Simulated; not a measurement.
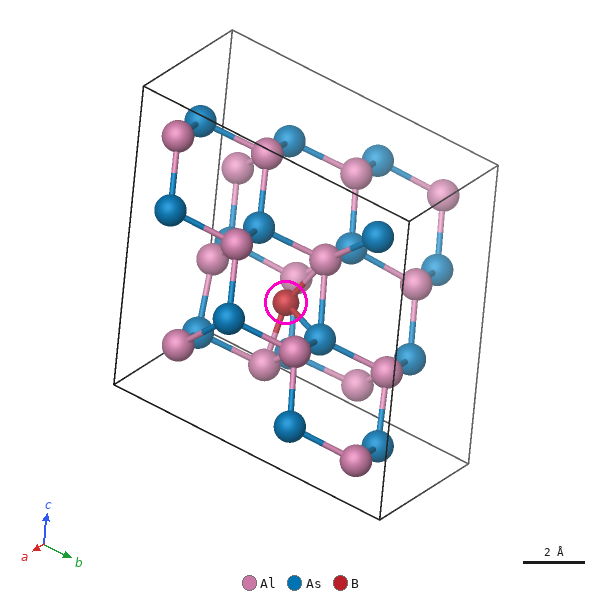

The crystal in a ball-and-stick representation, seen slightly off an axis. Thin lines show the supercell, with boundary atoms drawn in all their periodic places. The host is AlAs, in a cell of 32 sites, and the cell is neutral. A ring marks the defect's site.

Identify the point defect.

Answer. An interstitial boron atom. It is bonded to two Al and one As (about 2.2 Å to Al, 2.2 Å to As).

Calculation details: DFT PBE, scalar-relativistic, plane waves, PAW; 420 eV cutoff, a 2×2×2 k-point grid, Gaussian smearing of 0.01 eV, collinear spins.

Is the defect spin-polarised?

Answer. Yes, a net moment of 1.0 μB per cell in this solution.

The atoms were relaxed in the host's cell with DFT PBE, scalar-relativistic, plane waves, PAW.

Cost: the PBE relaxation behind this (33 atoms in its input) took 16 min of wall time on 4 threads of Arm Neoverse V1, with a peak memory of 2.9 GiB. The machine was shared with other jobs. The program was a development build.
